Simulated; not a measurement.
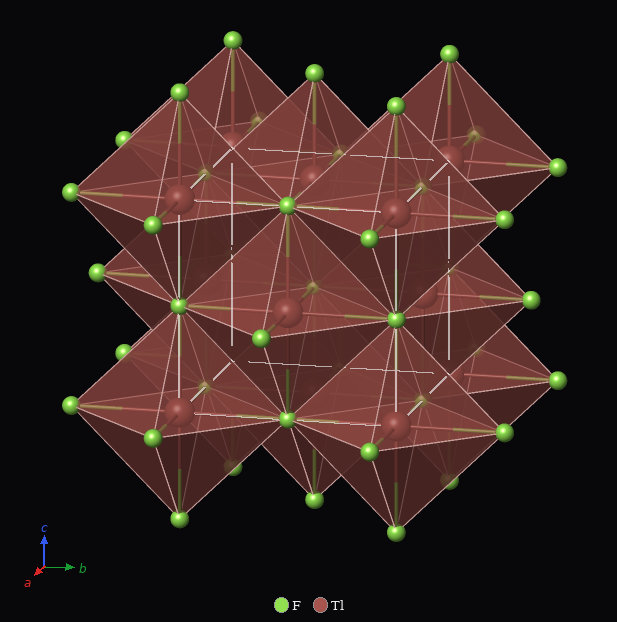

The crystal in a polyhedral representation, seen slightly off an axis. The parallelepiped is the drawn cell (a repeat of the simulation cell). Some neighbours outside the box are added.

TlF, a = 5.423 Å, b = 5.601 Å, c = 5.514 Å, α = 90.00°, β = 90.00°, γ = 90.00°. Strictly the space group is Fmmm (No. 69, within 0.01 Å). It is a distorted form of a face-centred cubic structure, space group Fm-3m (No. 225) within 0.25 Å: rock salt (NaCl type). The model was built from a structure as deposited in the Crystallography Open Database. The cell was then strained or its atoms displaced on purpose. A calculation with the program used it as input.

This one geometry was computed with an electronic-structure code (DFT, plane waves, PAW) at three levels of theory: PBE, HSE06 and r2SCAN.

Which level gives the highest pressure at this volume, and what does that say about its equilibrium volume?

Highest: PBE (3.7 GPa), which points to the largest equilibrium volume. Lowest, with the smallest volume: r2SCAN (1.3 GPa). Levels within 0.5 GPa of each other can't be told apart.

How does the band gap change with the level of theory?

PBE: a gap of 1.93 eV, direct; r2SCAN: a gap of 2.27 eV, direct; HSE06: a gap of 2.85 eV, direct.

Collect the results in a table.

| level | cutoff (eV) | k-mesh of the run's cell | gap (eV) | pressure (GPa) |
| --- | --- | --- | --- | --- |
| PBE | 420 | 10×10×10 | 1.93 | 3.7 |
| HSE06 | 420 | 6×6×6 | 2.85 | 3.1 |
| r2SCAN | 500 | 10×10×10 | 2.27 | 1.3 |

Gaps are taken on the k-mesh or band path of each run.

Wall times with 2 atoms in the input: PBE single point, 1.4 s; r2SCAN single point, 3.4 s; HSE06 single point, 28 s. They ran on 4 threads of Arm Neoverse V2. Launch command: `dft run input.yaml --threads 4 --pin off --max-ram 4608MiB --backend cpu --events-out ev --progress --plain --runs-dir out`. This isn't a like-for-like benchmark. The hosts were shared with other jobs. The program was a development build.
